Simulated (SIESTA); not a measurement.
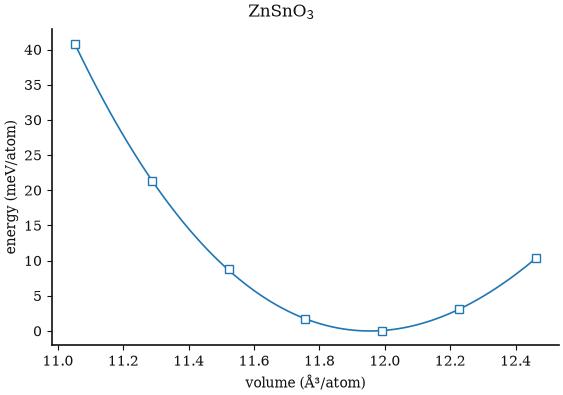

The plot gives the computed energy against volume for ZnSnO₃, space group R3c (No. 161).

The given structure:
```cif
data_structure
_symmetry_space_group_name_H-M 'P 1'
_symmetry_Int_Tables_number 1
_cell_length_a 5.6591
_cell_length_b 5.6591
_cell_length_c 5.6591
_cell_angle_alpha 56.428
_cell_angle_beta 56.428
_cell_angle_gamma 56.428
_cell_volume 117.57
loop_
_atom_site_label
_atom_site_type_symbol
_atom_site_fract_x
_atom_site_fract_y
_atom_site_fract_z
_atom_site_occupancy
Sn1 Sn 0.50184 0.50184 0.50184 1
Sn2 Sn 0.00184 0.00184 0.00184 1
Zn1 Zn 0.78407 0.78407 0.78407 1
Zn2 Zn 0.28407 0.28407 0.28407 1
O1 O 0.39277 0.10711 0.71281 1
O2 O 0.71281 0.39277 0.10711 1
O3 O 0.10711 0.71281 0.39277 1
O4 O 0.21281 0.60711 0.89277 1
O5 O 0.60711 0.89277 0.21281 1
O6 O 0.89277 0.21281 0.60711 1
```

How it was computed, with SIESTA 5.4.2: DFT in numerical atomic orbitals with pseudopotentials, no spin polarisation; energies at scaled volumes of the given cell, shape and fractions fixed, counted from the fit's minimum, third-order Birch-Murnaghan fit. Level: PBE.

- k mesh: 6×6×6
- occupations: Fermi–Dirac
- smearing width: 0.05 eV
- potentials: PseudoDojo 0.4 standard, converted to PSML, two zetas on semicore shells
- program settings: basis DZP, mesh cutoff 800 Ry

This calculation gives: equilibrium volume 11.95 Å³/atom and bulk modulus 166 GPa.

Now the level changes from PBE to LDA. The second calculation uses k mesh 4×4×4. What happens?

The equilibrium volume falls from 11.95 to 11.17 Å³/atom (−6.5 %) and the bulk modulus rises from 166 to 203 GPa (+22 %). As usual, the local density approximation binds more tightly than this gradient-corrected functional.

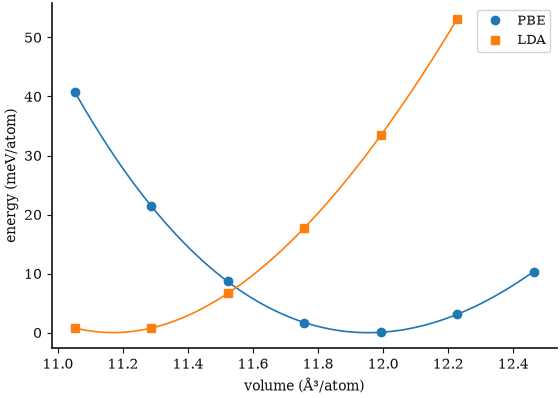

The two results together.

For both, limits of the calculation: mulliken charges of long orbitals; short basis over semicore shells; valence orbitals made in semicore potential; the atomic fractions, and in a volume scan the shape, are frozen while scaling, which makes layered, chain and framework solids too stiff.

V0 and the bulk modulus come from third-order Birch–Murnaghan fits.

Wall-clock times with 10 atoms in the input: PBE single point (7 runs), 2.5 to 3.2 min each; LDA single point (6 runs), 9 to 12 min each; PBE equation of state, 20 min; LDA equation of state, 60 min. They ran on one thread of Intel Xeon 6975P-C (Granite Rapids) or Intel Xeon at 2.5 GHz (Skylake/Cascade Lake). Each time covers all that its run computed. The hosts were shared with other jobs.
